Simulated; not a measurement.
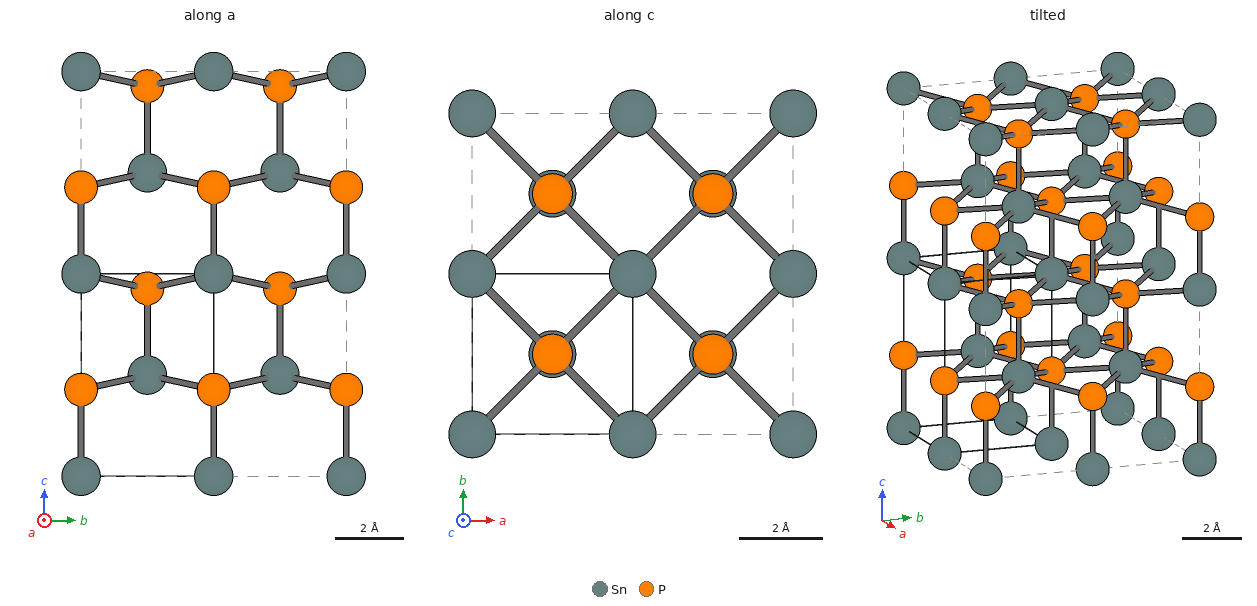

We look at a ball-and-stick model of the crystal along the a axis, along the c axis and slightly off an axis. The structure is repeated 2×2×2 times; solid lines mark one conventional unit cell. Cell: a = 3.908 Å, b = 3.908 Å, c = 5.963 Å, α = 90.00°, β = 90.00°, γ = 90.00°.

Characterise what is shown.

- Its composition is SnP.
- The structure has I4mm (No. 107) symmetry and a body-centred tetragonal lattice.
- One cell contains 2 Sn, 2 P, 4 atoms in all.
- Each Sn has five P in a distorted square pyramidal arrangement at about 2.6 to 2.8 Å. Each P has five Sn in a distorted square pyramidal arrangement at about 2.6 to 2.8 Å.
- The bonds build a three-dimensional framework.

The cell started as a structure as deposited in the Crystallography Open Database. The cell was then strained or its atoms displaced on purpose. It was the input of a calculation with the program.

Run time: the run behind this (2 atoms in its input) took 51 s on one thread of Intel Xeon 6975P-C (Granite Rapids), with a peak memory of 0.57 GiB. The host was shared with other jobs. The program was a development build.
